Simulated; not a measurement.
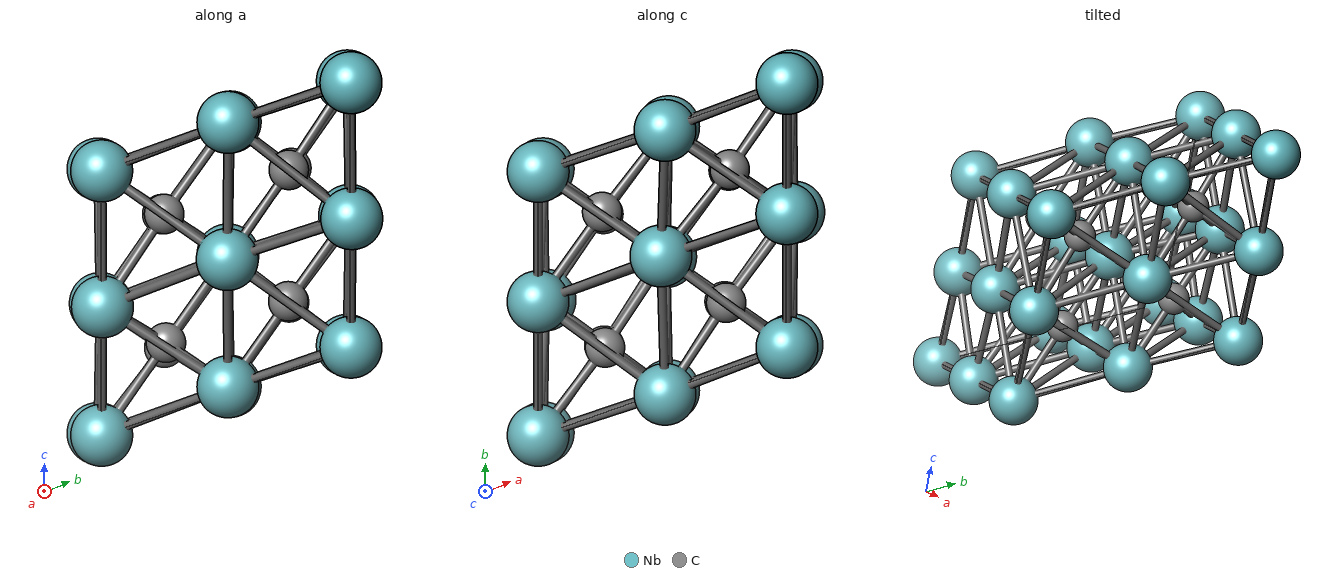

Drawn in the ball-and-stick manner and seen along the a axis, along the c axis and slightly off an axis. The unit cell is outlined; an atom on or near a face, edge or corner is repeated at each equivalent position.

Give a description of the structure.

The structure is one of NbC. No point symmetry survives, so the space group is P1. It is a distorted form of a face-centred cubic structure, space group Fm-3m (No. 225) within 0.45 Å: rock salt (NaCl type). Content of the cell: 8 Nb, 8 C (Z = 8).

The initial geometry was a structure as deposited in the Crystallography Open Database. The cell is a frame of a molecular-dynamics run on it. A calculation with the program used it as input.

At this level of theory the cell isn't at rest (force components up to 0.9 eV/Å), so its distances can differ from those at equilibrium, the more so the softer the solid.
